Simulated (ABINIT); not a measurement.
# Geometry relaxation, with input and output: Ti₂C (part 1 of 4)

Ti₂C (R-3m, 3 atoms in the cell), computed with Kohn-Sham DFT of a periodic cell, LDA, PseudoDojo NC SR LDA v0.4.1 standard, no spin polarisation (ABINIT 10.8.3).

The structure derives from a Materials Project entry.

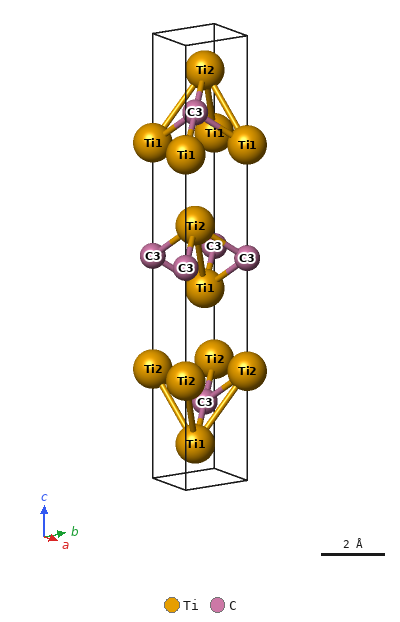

The structure as given in the input (ball-and-stick view of the cell 3 times as large as that of the calculation, set on its symmetry axes, seen slightly off an axis; atoms are numbered from 1 in the order of the input). An atom can appear more than once, as a periodic image.

### Summary

| quantity | value |
| --- | --- |
| outcome | converged |
| space group (tolerance 0.01 Å) | R-3m (166) |
| electrons treated | 28 |
| free energy | −3396.0871 eV |
| Fermi energy | 10.207 eV |
| gap on the k-point mesh | none (metallic) |
| pressure | 0.00 GPa |
| final volume | 37.47 Å³ |
| largest force (length of the vector) at the end | under 0.001 eV/Å |
| final cell | a = 5.032 Å, b = 5.032 Å, c = 5.032 Å, α = 35.02°, β = 35.02°, γ = 35.02° |
| hardware | 4 threads of Intel Xeon (Granite Rapids), 64 GiB of memory available, shared host |
| wall time | 12 min (CPU time 48 min) |
| peak memory | 0.56 GiB |

### The input
```
# Pseudopotentials
pp_dirpath "./"
pseudos "Ti.upf, C.upf"

# Structure
acell 9.6980666236 9.6980666236 9.6980666236
rprim
     0.3002142299     0.1733287664     0.9379917670
    -0.3002142299     0.1733287664     0.9379917670
     0.0000000000    -0.3466575329     0.9379917670
ntypat 2
znucl 22 6
natom 3
typat 1 1 2
chkprim 0
chksymtnons 0
tolsym 1.0e-6
xred
   0.7545021700   0.7545021700   0.7545021700
   0.2454978300   0.2454978300   0.2454978300
            1/2            1/2            1/2

# Plane-wave basis
ecut 42.0
ecutsm 0.5

# k points
kptopt 1
ngkpt 8 8 8
nshiftk 1
shiftk 0.0 0.0 0.0

# Exchange and correlation
ixc 7

# Bands and occupations
nband 18
occopt 3
tsmear 0.00183747

# SCF cycle
nstep 80
tolvrs 1.0e-12

# Output
iomode 3
prteig 0
prtebands 0
prtwf 0
prtden 0

# Relaxation
ionmov 2
optcell 2
ntime 50
tolmxf 2.0e-5
dilatmx 1.08
```

Launched with:
```bash
mpirun --bind-to none -np 4 abinit run.abi > log 2>&1
```

### The program's output
```
.Version 10.8.3 of ABINIT
 Symmetries : space group R-3 m (#166); Bravais hR (rhombohedral)
================================================================================
 Values of the parameters that define the memory need of the present run
     intxc =       0    ionmov =       2      iscf =       7    lmnmax =       6
     lnmax =       6     mgfft =      64  mpssoang =       3    mqgrid =    3001
     natom =       3  nloc_mem =       1    nspden =       1   nspinor =       1
    nsppol =       1      nsym =      12    n1xccc =    2501    ntypat =       2
    occopt =       3   xclevel =       1
       mpw =        4398          nfft =      262144          nkpt =          65
================================================================================
================================================================================

--------------------------------------------------------------------------------
------------- Echo of variables that govern the present computation ------------
--------------------------------------------------------------------------------
 -outvars: echo values of preprocessed input variables --------
            acell      9.6980666236E+00  9.6980666236E+00  9.6980666236E+00 Bohr
              amu      4.78800000E+01  1.20110000E+01
          chkprim           0
      chksymtnons           0
          dilatmx      1.08000000E+00
             ecut      4.20000000E+01 Hartree
           ecutsm      5.00000000E-01 Hartree
           ionmov           2
                       outvar_i_n : Printing only first  50 k-points.
              ixc           7
                       outvar_i_n : Printing only first  50 k-points.
         kptrlatt        8    0    0      0    8    0      0    0    8
          kptrlen      4.65839616E+01
            natom           3
            nband          18
            ngfft          64      64      64
             nkpt          65
            nstep          80
             nsym          12
            ntime          50
           ntypat           2
                       prtocc : prtvol=0, do not print more k-points.
           occopt           3
          optcell           2
           prtden           0
        prtebands           0
           prteig           0
            prtwf           0
            rprim      3.0021422990E-01  1.7332876640E-01  9.3799176700E-01
                      -3.0021422990E-01  1.7332876640E-01  9.3799176700E-01
                       0.0000000000E+00 -3.4665753290E-01  9.3799176700E-01
          spgroup         166
           tolmxf      2.00000000E-05
           tolsym      1.00000000E-06
           tolvrs      1.00000000E-12
           tsmear      1.83747000E-03 Hartree
            typat      1  1  2
                       outvars : Printing only first  50 k-points.
           xangst     -1.5873936484E-16 -3.8721009535E-10  1.0895999392E+01
                      -1.7900886733E-17 -1.2598937801E-10  3.5453101565E+00
                      -5.3550914695E-17 -2.5659987418E-10  7.2206547743E+00
            xcart     -2.9997392495E-16 -7.3172103340E-10  2.0590454719E+01
                      -3.3827773336E-17 -2.3808541921E-10  6.6996652272E+00
                      -1.0119656257E-16 -4.8490348615E-10  1.3645059973E+01
             xred      7.5450217000E-01  7.5450217000E-01  7.5450217000E-01
                       2.4549783000E-01  2.4549783000E-01  2.4549783000E-01
                       5.0000000000E-01  5.0000000000E-01  5.0000000000E-01
            znucl       22.00000    6.00000

================================================================================

 chkinp: Checking input parameters for consistency.

================================================================================
== DATASET  1 ==================================================================

--- !DatasetInfo
iteration_state: {dtset: 1, }
dimensions: {natom: 3, nkpt: 65, mband: 18, nsppol: 1, nspinor: 1, nspden: 1, mpw: 4398, }
cutoff_energies: {ecut:  42.0, pawecutdg:  -1.0, }
electrons: {nelect:   2.80000000E+01, charge:   0.00000000E+00, occopt:   3.00000000E+00, tsmear:   1.83747000E-03, }
meta: {optdriver: 0, ionmov: 2, optcell: 2, iscf: 7, paral_kgb: 0, }
...

 Exchange-correlation functional for the present dataset will be:
  LDA: Perdew-Wang 92 LSD fit to Ceperley-Alder data - ixc=7
  J.P.Perdew and Y.Wang, PRB 45, 13244 (1992)

 Real(R)+Recip(G) space primitive vectors, cartesian coordinates (Bohr,Bohr^-1):
 R(1)=  2.9114976  1.6809539  9.0967066  G(1)=  0.1717329  0.0991501  0.0366433
 R(2)= -2.9114976  1.6809539  9.0967066  G(2)= -0.1717329  0.0991501  0.0366433
 R(3)=  0.0000000 -3.3619078  9.0967066  G(3)=  0.0000000 -0.1983001  0.0366433
 Unit cell volume ucvol=  2.6712079E+02 bohr^3
 Angles (23,13,12)=  3.49409414E+01  3.49409414E+01  3.49409414E+01 degrees

 getcut: wavevector=  0.0000  0.0000  0.0000  ngfft=  64  64  64
         ecut(hartree)=     48.989   => boxcut(ratio)=   2.09474

--- Pseudopotential description ------------------------------------------------
- pspini: atom type   1  psp file is ./Ti.upf
  22.00000  12.00000  180309                  znucl, zion, pspdat
12 -1012 2 -1 1568                            pspcod,pspxc,lmax,lloc,mmax
     nproj     2     2     2

- pspini: atom type   2  psp file is ./C.upf
   6.00000   4.00000  180309                  znucl, zion, pspdat
12 -1012 1 -1 1234                            pspcod,pspxc,lmax,lloc,mmax
     nproj     2     2     0

   9.53072238E+02                                ecore*ucvol(ha*bohr**3)
--------------------------------------------------------------------------------

================================================================================

=== [ionmov= 2] Broyden-Fletcher-Goldfarb-Shanno method (forces)
================================================================================

--- Iteration: ( 1/50) Internal Cycle: (1/1)
--------------------------------------------------------------------------------

---SELF-CONSISTENT-FIELD CONVERGENCE--------------------------------------------

--- !BeginCycle
iteration_state: {dtset: 1, itime: 1, icycle: 1, }
solver: {iscf: 7, nstep: 80, nline: 4, wfoptalg: 0, }
tolerances: {tolvrs: 1.00E-12, }
...

     iter   Etot(hartree)      deltaE(h)  residm     vres2
 ETOT  1  -124.17603068410    -1.242E+02 2.224E-01 1.531E+04
 ETOT  2  -123.67519387069     5.008E-01 1.392E-01 2.586E+04
 ETOT  3  -124.79284370972    -1.118E+00 1.779E-02 6.149E+01
 ETOT  4  -124.80092477546    -8.081E-03 9.457E-03 2.013E+01
 ETOT  5  -124.80074575821     1.790E-04 4.548E-03 1.427E+01
 ETOT  6  -124.80164205857    -8.963E-04 3.867E-03 2.250E+00
 ETOT  7  -124.80176880300    -1.267E-04 3.811E-03 1.695E-01
 ETOT  8  -124.80178025411    -1.145E-05 2.505E-03 1.098E-02
 ETOT  9  -124.80178229229    -2.038E-06 2.517E-03 4.027E-03
 ETOT 10  -124.80178283606    -5.438E-07 2.161E-03 5.877E-04
 ETOT 11  -124.80178298849    -1.524E-07 2.522E-03 6.325E-06
 ETOT 12  -124.80178303304    -4.455E-08 2.099E-03 7.410E-05
 ETOT 13  -124.80178304961    -1.658E-08 2.242E-03 5.385E-06
 ETOT 14  -124.80178305443    -4.821E-09 1.615E-03 1.520E-05
 ETOT 15  -124.80178305639    -1.957E-09 1.605E-03 3.891E-06
 ETOT 16  -124.80178305694    -5.445E-10 1.169E-03 5.270E-06
 ETOT 17  -124.80178305722    -2.851E-10 1.052E-03 2.358E-07
 ETOT 18  -124.80178305728    -5.826E-11 7.846E-04 1.010E-06
 ETOT 19  -124.80178305732    -3.912E-11 6.953E-04 2.383E-07
 ETOT 20  -124.80178305732    -2.387E-12 4.835E-04 5.939E-07
 ETOT 21  -124.80178305733    -8.527E-12 4.690E-04 4.486E-07
 ETOT 22  -124.80178305733    -4.519E-12 3.870E-04 2.474E-07
 ETOT 23  -124.80178305733     1.279E-13 4.234E-04 1.735E-08
 ETOT 24  -124.80178305734    -6.764E-12 3.394E-04 1.217E-09
 ETOT 25  -124.80178305733     8.626E-12 3.689E-04 4.805E-10
 ETOT 26  -124.80178305734    -6.906E-12 2.877E-04 1.950E-10
 ETOT 27  -124.80178305734     2.842E-12 3.101E-04 3.330E-10
 ETOT 28  -124.80178305734    -1.265E-12 2.361E-04 3.821E-10
 ETOT 29  -124.80178305734     8.100E-13 3.592E-04 8.462E-10
 ETOT 30  -124.80178305733     3.851E-12 2.127E-04 4.627E-11
 ETOT 31  -124.80178305734    -6.466E-12 4.243E-04 1.036E-13

 At SCF step   31       vres2   =  1.04E-13 < tolvrs=  1.00E-12 =>converged.

 Cartesian components of stress tensor (hartree/bohr^3)
  sigma(1 1)=  3.15430850E-04  sigma(3 2)=  4.85878258E-13
  sigma(2 2)=  3.15430852E-04  sigma(3 1)=  0.00000000E+00
  sigma(3 3)=  2.94029616E-04  sigma(2 1)=  0.00000000E+00

--- !ResultsGS
iteration_state: {dtset: 1, itime: 1, icycle: 1, }
comment   : Summary of ground state results
lattice_vectors:
- [  2.9114976,   1.6809539,   9.0967066, ]
- [ -2.9114976,   1.6809539,   9.0967066, ]
- [  0.0000000,  -3.3619078,   9.0967066, ]
lattice_lengths: [   9.69807,    9.69807,    9.69807, ]
lattice_angles: [ 34.941,  34.941,  34.941, ] # degrees, (23, 13, 12)
lattice_volume:   2.6712079E+02
convergence: {deltae: -6.466E-12, res2:  1.036E-13, residm:  4.243E-04, diffor: null, }
etotal    :  -1.24801783E+02
entropy   :   0.00000000E+00
fermie    :   3.50690297E-01
cartesian_stress_tensor: # hartree/bohr^3
- [  3.15430850E-04,   0.00000000E+00,   0.00000000E+00, ]
- [  0.00000000E+00,   3.15430852E-04,   4.85878258E-13, ]
- [  0.00000000E+00,   4.85878258E-13,   2.94029616E-04, ]
pressure_GPa:  -9.0704E+00
xred      :
- [  7.5450E-01,   7.5450E-01,   7.5450E-01, Ti]
- [  2.4550E-01,   2.4550E-01,   2.4550E-01, Ti]
- [  5.0000E-01,   5.0000E-01,   5.0000E-01,  C]
cartesian_forces: # hartree/bohr
- [ -7.84948523E-19,   4.00419733E-19,   6.75887861E-03, ]
- [  1.18216071E-18,  -8.59080854E-19,  -6.75887861E-03, ]
- [ -3.97212183E-19,   4.58661121E-19,  -2.89120579E-19, ]
force_length_stats: {min:   6.72114761E-19, max:   6.75887861E-03, mean:   4.50591907E-03, }
...

 Integrated electronic density in atomic spheres:
 ------------------------------------------------
 Atom  Sphere_radius  Integrated_density
    1        2.00000          9.53888077
    2        2.00000          9.53888077
    3        2.00000          3.99046664

---OUTPUT-----------------------------------------------------------------------

 Cartesian coordinates (xcart) [bohr]
 -2.99973924950519E-16 -7.31721033397003E-10  2.05904547190156E+01
 -3.38277733360606E-17 -2.38085419207050E-10  6.69966522724725E+00
 -1.01196562565572E-16 -4.84903486147167E-10  1.36450599731314E+01
 Reduced coordinates (xred)
  7.54502170000000E-01  7.54502170000000E-01  7.54502170000000E-01
  2.45497830000000E-01  2.45497830000000E-01  2.45497830000000E-01
  5.00000000000000E-01  5.00000000000000E-01  5.00000000000000E-01
 Cartesian forces (fcart) [Ha/bohr]; max,rms= 6.75888E-03 3.18617E-03 (free atoms)
 -7.84948523076683E-19  4.00419733255918E-19  6.75887860764643E-03
  1.18216070561698E-18 -8.59080854323010E-19 -6.75887860764643E-03
 -3.97212182540296E-19  4.58661121067092E-19 -2.89120579329468E-19
 Gradient of E wrt nuclear positions in reduced coordinates (gred)
 -6.14835359683004E-02 -6.14835359683004E-02 -6.14835359683004E-02
  6.14835359683004E-02  6.14835359683004E-02  6.14835359683004E-02
  3.01553920219896E-18  7.02574567563214E-19  4.17202151951683E-18
 Scale of Primitive Cell (acell) [bohr]
  9.69806662360000E+00  9.69806662360000E+00  9.69806662360000E+00
 Real space primitive translations (rprimd) [bohr]
  2.91149760292297E+00  1.68095392433360E+00  9.09670664875429E+00
 -2.91149760292297E+00  1.68095392433360E+00  9.09670664875429E+00
  0.00000000000000E+00 -3.36190784963701E+00  9.09670664875429E+00
 Unitary Cell Volume (ucvol) [Bohr^3]=  2.67120787585492E+02
 Angles (23,13,12)= [degrees]
  3.49409414328010E+01  3.49409414328010E+01  3.49409414351653E+01
 Lengths [Bohr]
  9.69806662387144E+00  9.69806662387144E+00  9.69806662396900E+00
 Stress tensor in cartesian coordinates (strten) [Ha/bohr^3]
  3.15430849610575E-04  0.00000000000000E+00  0.00000000000000E+00
  0.00000000000000E+00  3.15430851817348E-04  4.85878258303231E-13
  0.00000000000000E+00  4.85878258303231E-13  2.94029615639875E-04
 Total energy (etotal) [Ha]= -1.24801783057338E+02

--- Iteration: ( 2/50) Internal Cycle: (1/1)
--------------------------------------------------------------------------------

---SELF-CONSISTENT-FIELD CONVERGENCE--------------------------------------------

--- !BeginCycle
iteration_state: {dtset: 1, itime: 2, icycle: 1, }
solver: {iscf: 7, nstep: 80, nline: 4, wfoptalg: 0, }
tolerances: {tolvrs: 1.00E-12, }
...

     iter   Etot(hartree)      deltaE(h)  residm     vres2
 ETOT  1  -124.76693064061    -1.248E+02 4.450E+00 1.047E+03
 ETOT  2  -124.76659456708     3.361E-04 2.971E-02 6.607E+02
 ETOT  3  -124.79944602967    -3.285E-02 6.272E-02 1.093E+02
 ETOT  4  -124.80337622485    -3.930E-03 8.579E-03 1.515E+00
 ETOT  5  -124.80343643214    -6.021E-05 3.539E-02 6.520E-02
 ETOT  6  -124.80343795487    -1.523E-06 1.580E-02 3.063E-02
 ETOT  7  -124.80343887803    -9.232E-07 2.497E-02 1.282E-04
 ETOT  8  -124.80343890531    -2.727E-08 2.449E-02 8.024E-05
 ETOT  9  -124.80343891225    -6.941E-09 1.389E-02 2.330E-05
 ETOT 10  -124.80343891365    -1.404E-09 2.572E-02 2.431E-06
 ETOT 11  -124.80343891393    -2.741E-10 7.136E-03 3.785E-07
 ETOT 12  -124.80343891399    -6.577E-11 2.413E-02 8.694E-09
 ETOT 13  -124.80343891401    -1.805E-11 2.638E-03 3.094E-08
 ETOT 14  -124.80343891402    -8.285E-12 2.186E-02 4.043E-10
 ETOT 15  -124.80343891402    -1.933E-12 3.978E-04 1.187E-09
 ETOT 16  -124.80343891402    -1.464E-12 1.951E-02 1.254E-10
 ETOT 17  -124.80343891401     6.168E-12 3.409E-04 4.669E-11
 ETOT 18  -124.80343891402    -9.095E-13 1.725E-02 1.249E-11
 ETOT 19  -124.80343891402    -5.187E-12 4.093E-04 1.515E-14

 At SCF step   19       vres2   =  1.52E-14 < tolvrs=  1.00E-12 =>converged.

 Cartesian components of stress tensor (hartree/bohr^3)
  sigma(1 1)=  1.31526933E-04  sigma(3 2)=  5.06550885E-13
  sigma(2 2)=  1.31526935E-04  sigma(3 1)=  0.00000000E+00
  sigma(3 3)=  1.14795206E-04  sigma(2 1)=  0.00000000E+00

--- !ResultsGS
iteration_state: {dtset: 1, itime: 2, icycle: 1, }
comment   : Summary of ground state results
lattice_vectors:
- [  2.8839463,   1.6650472,   9.0164656, ]
- [ -2.8839463,   1.6650472,   9.0164656, ]
- [  0.0000000,  -3.3300944,   9.0164656, ]
lattice_lengths: [   9.61177,    9.61177,    9.61177, ]
lattice_angles: [ 34.920,  34.920,  34.920, ] # degrees, (23, 13, 12)
lattice_volume:   2.5977736E+02
convergence: {deltae: -5.187E-12, res2:  1.515E-14, residm:  4.093E-04, diffor: null, }
etotal    :  -1.24803439E+02
entropy   :   0.00000000E+00
fermie    :   3.63013717E-01
cartesian_stress_tensor: # hartree/bohr^3
- [  1.31526933E-04,   0.00000000E+00,   0.00000000E+00, ]
- [  0.00000000E+00,   1.31526935E-04,   5.06550885E-13, ]
- [  0.00000000E+00,   5.06550885E-13,   1.14795206E-04, ]
pressure_GPa:  -3.7056E+00
xred      :
- [  7.5475E-01,   7.5475E-01,   7.5475E-01, Ti]
- [  2.4525E-01,   2.4525E-01,   2.4525E-01, Ti]
- [  5.0000E-01,   5.0000E-01,   5.0000E-01,  C]
cartesian_forces: # hartree/bohr
- [  1.27399170E-19,   2.58802516E-19,  -5.45716358E-04, ]
- [ -9.12590973E-20,  -2.58802516E-19,   5.45716358E-04, ]
- [ -3.61400724E-20,  -0.00000000E+00,  -0.00000000E+00, ]
force_length_stats: {min:   3.61400724E-20, max:   5.45716358E-04, mean:   3.63810905E-04, }
...

 Integrated electronic density in atomic spheres:
 ------------------------------------------------
 Atom  Sphere_radius  Integrated_density
    1        2.00000          9.56518623
    2        2.00000          9.56518623
    3        2.00000          4.04968628

---OUTPUT-----------------------------------------------------------------------
```
